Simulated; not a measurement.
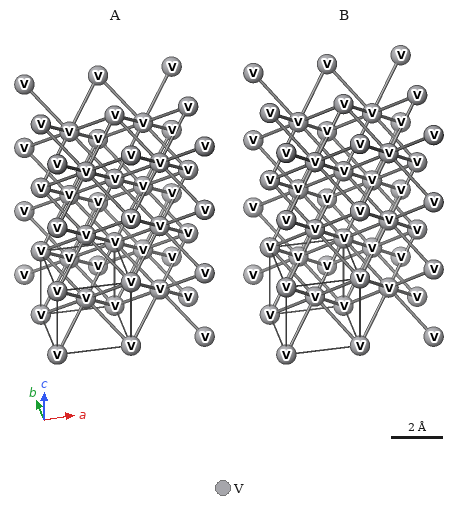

Two geometries of a crystal of V (set up in Im-3m): one is the relaxed structure, the other was perturbed away from it. A ball-and-stick model of the cell of the calculation, repeated 2 × 2 × 3 with one cell outlined, seen from a free direction.

Theory: DFT PBE, scalar-relativistic, plane waves, PAW. Set-up: plane-wave cutoff 420 eV; k-point mesh 18 × 18 × 18; occupations gaussian; smearing width 0.1 eV; no spin polarisation.

> Which is the distorted one, and what does the distortion cost?

Structure B is the perturbed one. Strain along c alone, +6.0 %, is applied. Symmetry leaves the atoms no freedom, so this is a single point. Near-neighbour distances before and after: V–V 2.596 → 2.649 Å. The space group (tolerance 0.01 Å) goes from Im-3m (No. 229) to I4/mmm (No. 139). The energy rises by 37.1 meV per atom. Pressure: 0.0 GPa before, −9.3 GPa after. The principal stresses (compression positive) are −13.5 GPa along c and −7.2 GPa across it. All forces vanish by symmetry.

Cost: of two of the runs behind this (PBE single point; inputs of 2 atoms), the shorter took 5.6 s of wall time and the longer 14 s, on one thread of Arm Neoverse V1. The hosts were shared, and the program was a development build.
